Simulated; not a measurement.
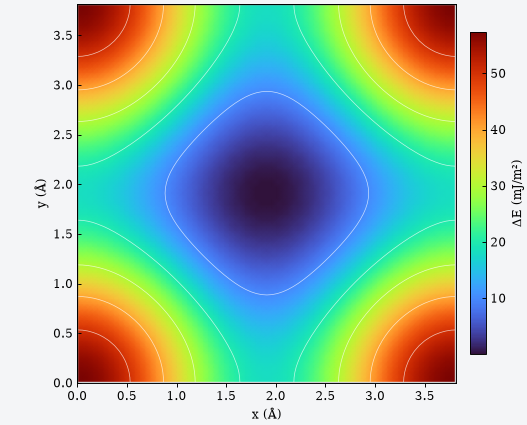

A bilayer of two SnO sheets, the upper one turned by 180 degrees about the normal (8 atoms in the cell). The upper layer of a bilayer is slid over the lower one; relaxed at each slide: nothing; the origin of the map has Sn5 above Sn4; the distance between the facing planes is held at 4.40 Å. Places are given modulo a cell vector. The map is drawn in real space over the plane of the slide. The grid has 8 × 8 points; 15 points were computed and 49 follow by symmetry. Energies: mJ/m², counted from the lowest grid point. At a held distance the lowest stacking need not be the one that binds best once the distance relaxes. These are results of an electronic-structure code, DFT PBE+D3(BJ), scalar-relativistic, plane waves, PAW, not measurements. Settings: cutoff 420 eV, k-mesh 7×7×1, gaussian smearing 0.05 eV, no spin polarisation.

In the figure: a smooth colour map with a few white contour lines, the outline of one cell of the plane. Between grid points the surface is interpolated.

The lowest grid point is at (4/8, 4/8) of the cell vectors. It is the only kind of minimum in the scanned range. The highest grid point, (0/8, 0/8) of the cell vectors, lies 57.4 mJ/m² above the lowest. On the interpolated surface the easiest way out of the lowest well to its copy in the next cell or period passes a barrier of about 18 mJ/m². Facing atoms of the upper layer at the lowest point: Sn above Sn of a deeper plane, the O behind them above O; at the highest: Sn above Sn, the O behind them above O.

The scan is repeated with another setting: the distance between the facing planes is held at 4.00 Å; all else is set up alike.

> What does this change do to the map?

The lowest place stays at (4/8, 4/8) of the cell vectors. The span from the lowest to the highest grid point grows from 57.4 to 154.7 mJ/m². The easiest pass out of the lowest well goes from about 18 to about 45 mJ/m² on the interpolated surfaces. Closer layers feel more of the short-range repulsion between facing atoms, which depends on the stacking. In the new map: facing atoms of the upper layer at the lowest point: Sn above Sn of a deeper plane, the O behind them above O; at the highest: Sn above Sn, the O behind them above O.

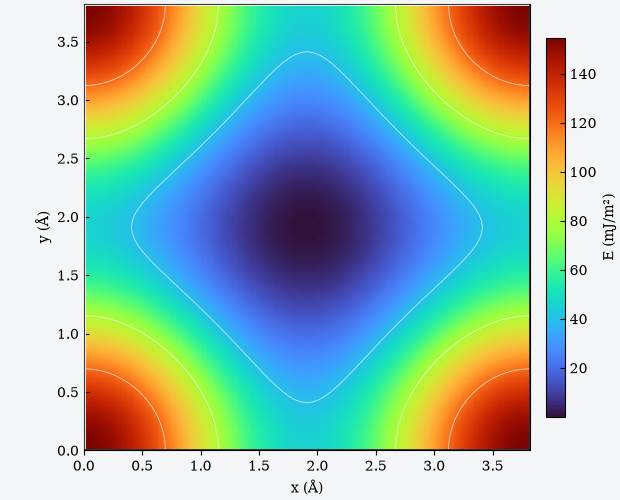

The map after the change, on a colour scale of its own. The picture shows a smooth colour map with a few white contour lines, the outline of one cell of the plane. Between grid points the surface is interpolated.

PAW datasets: the set soft_1.

Of two timed runs behind this (inputs of 8 atoms), the shorter needed 1.9 min of wall time and the longer 3.8 min, on 2 threads of Arm Neoverse V2 or Intel Xeon 6975P-C (Granite Rapids). Launch command: `dft run input.yaml --threads 2 --pin off --max-ram 6144MiB --backend cpu --events-out ev --progress --plain --runs-dir out`. The hosts were shared, and the program was a development build.
